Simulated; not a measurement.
System: Na4HgP2, space group R-3m, 7 atoms in the cell, a database entry, rescaled.

```xyz
7
Lattice="5.0123 0.0000 0.0000 -2.5061 4.3407 0.0000 0.0000 -2.8938 8.4895" Properties=species:S:1:pos:R:3 pbc="T T T"
Na    0.0000    0.0000    5.2847
Na    2.5061    1.4469    3.2048
Hg    0.0000    0.0000    0.0000
P     0.0000    0.0000    2.3762
P     2.5061    1.4469    6.1133
Na    0.0000    2.8938    1.7463
Na    2.5061   -1.4469    6.7432
```

DFT with PBE, PAW plane waves, no spin polarisation, 6×6×6 k mesh.

What will the band structure look like? The path is Γ–T–H2–H0–L–Γ–S0–S2–F–Γ.

The bands leave a gap. The gap along this path is 0.97 eV and indirect, from the valence-band top at T to the conduction-band bottom at Γ; the smallest direct gap is 1.11 eV, at Γ. Two bands meet at the valence-band top at T: it is doubly degenerate (spin aside). The top valence band spans 1.0 eV and the lowest conduction band 1.4 eV. The direct gaps are 2.66 eV at H2, 2.66 eV at H0 and 2.47 eV at S0.

Spin-orbit coupling is left out, which matters for Hg.

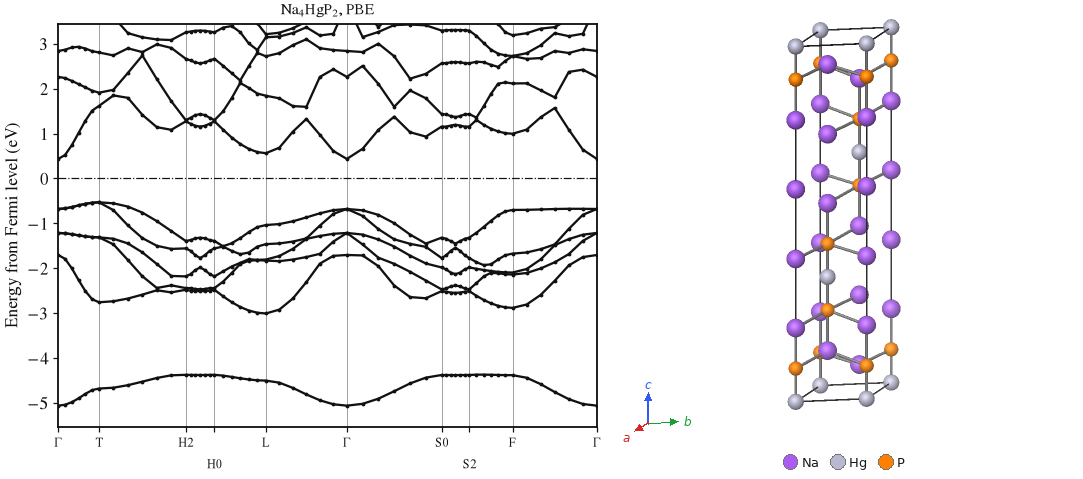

Band structure, beside the structure. Energies are counted from the Fermi level. The path runs straight from each named point to the next. The path has few k points, so lines between them are rough.

Time and hardware: the run behind this (7 atoms in its input) took 70 s of wall time on one thread (processor not recorded). The program was a development build.
